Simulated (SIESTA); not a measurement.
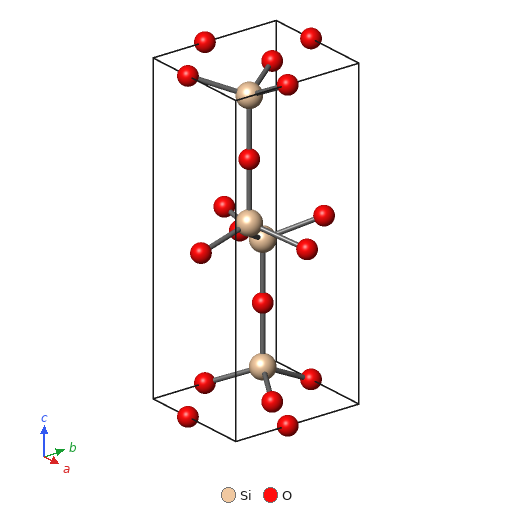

System: SiO₂, space group P6_322 (No. 182). The picture shows the conventional cell.

The given structure:
```
CELL_PARAMETERS angstrom
5.06907 0.00000 0.00000
-2.53454 4.38995 0.00000
0.00000 0.00000 8.55849
ATOMIC_POSITIONS crystal
Si 0.33333 0.66667 0.43713
Si 0.33333 0.66667 0.06287
Si 0.66667 0.33333 0.56287
Si 0.66667 0.33333 0.93713
O 0.42126 0.00000 0.00000
O 0.33333 0.66667 0.25000
O 0.66667 0.33333 0.75000
O 0.00000 0.57874 0.50000
O 0.57874 0.57874 0.00000
O 0.57874 0.00000 0.50000
O 0.42126 0.42126 0.50000
O 0.00000 0.42126 0.00000
```

Computed with SIESTA 5.4.2: DFT in numerical atomic orbitals with pseudopotentials, no spin polarisation; energies at scaled volumes of the given cell, shape and fractions fixed, counted from the fit's minimum, third-order Birch-Murnaghan fit. Level: PBEsol.

- k mesh: 4×4×2
- occupations: Fermi–Dirac
- smearing width: 0.05 eV
- potentials: PseudoDojo 0.4 standard, converted to PSML, two zetas on semicore shells
- program settings: basis DZP, mesh cutoff 800 Ry

What does the calculation give for the energy against volume? The volume takes the values 14.92, 15.24, 15.55, 15.87, 16.19, 16.51, 16.82 Å³/atom.

A third-order Birch–Murnaghan fit gives V0 = 16.36 Å³/atom, B0 = 141 GPa and B′ = 4.0. The energy is 64.83 meV/atom at volume 14.92 Å³/atom and 5.64 meV/atom at 16.82 Å³/atom; the lowest computed point is at volume 16.51 Å³/atom (0.59 meV/atom), in a single well.

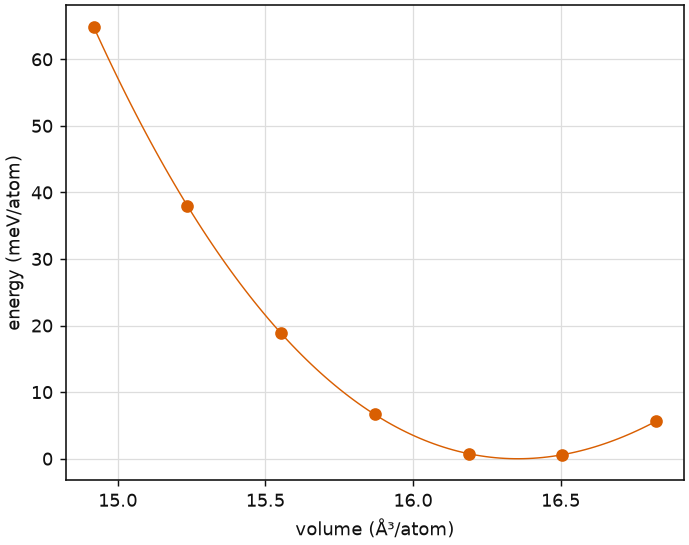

Caveats: mulliken charges mean little with such far-reaching orbitals; the atomic fractions, and in a volume scan the shape, are frozen while scaling, which makes layered, chain and framework solids too stiff.

Timing: a run of the PBEsol equation of state behind this (12 atoms in its input) took 49 min (wall time) on one thread of Intel Xeon at 2.5 GHz (Skylake/Cascade Lake). The host was shared with other jobs.
